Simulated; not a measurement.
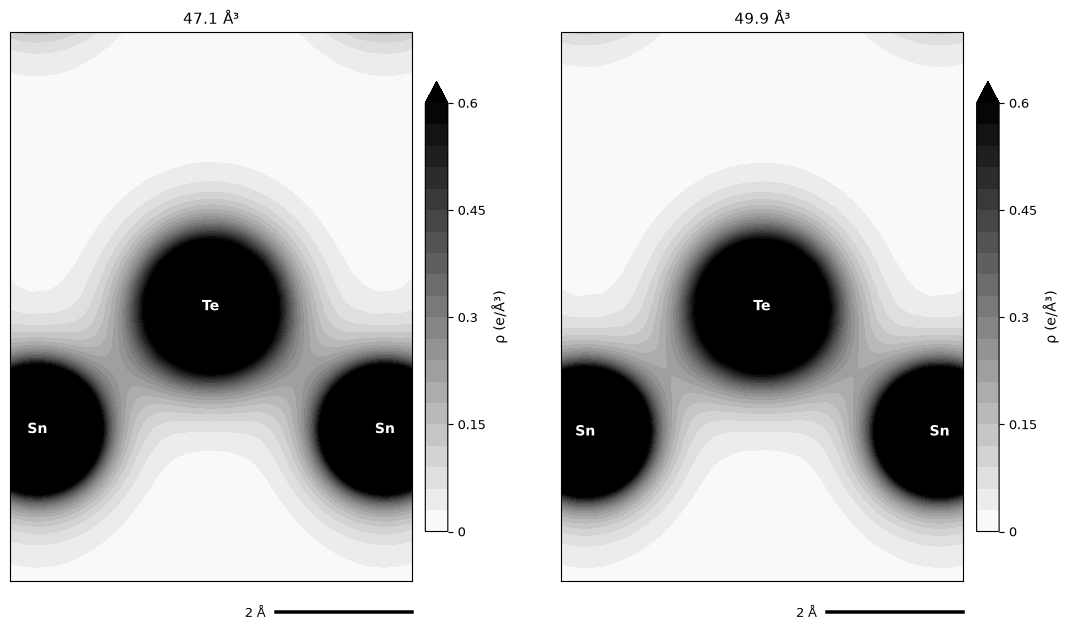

SnTe. The valence charge density (pseudo) of cells scaled evenly to different volumes (given per atom above each panel), on the (011̄) plane of each (indices in the axes of the cell below), at one length scale and on one colour scale.

A structure from a database of computed crystals, not necessarily the ambient phase.

Theory: Kohn-Sham DFT of a periodic cell, LDA, built-in PAW.

In a PAW calculation such maps are meaningful between the atoms, not at the nuclei.

The largest cell:

```
Te Sn
1.0
     0.00000    3.68197    3.68197
     3.68197    0.00000    3.68197
     3.68197    3.68197    0.00000
Te Sn
1 1
Direct
  0.25000 0.25000 0.25000
  0.00000 0.00000 0.00000
```

| volume (Å³/atom) | Sn–Te contact in the plane (Å) | ρ at its midpoint (e/Å³) | pressure (GPa) | 
| --- | --- | --- | --- |
| 47.09 | 3.127 | 0.235 | −2.2 | 
| 48.97 | 3.168 | ? | ? | 
| 49.92 | 3.189 | 0.216 | −3.2 | 

**What values belong in the row with question marks?**

Over the known rows ln ρ falls by 1.36 per Å of Sn–Te distance (the line through the two), which gives 0.222 e/Å³ at 3.168 Å; the calculation gives 0.222 e/Å³. For the pressure, a straight line in volume between the neighbouring rows gives −2.9 GPa; the calculation gives −2.9.

Time and hardware: 3 timed runs behind this (LDA single point; inputs of 2 atoms) took 2.6 to 3.1 s of wall time each, on one thread of Intel Xeon at 2.3 GHz. Launch command: `dft run input.yaml --threads 1 --pin off --max-ram 3584MiB --backend cpu --events-out ev --progress --plain --runs-dir out`. The hosts were shared, so the times are rough. The program was a development build.
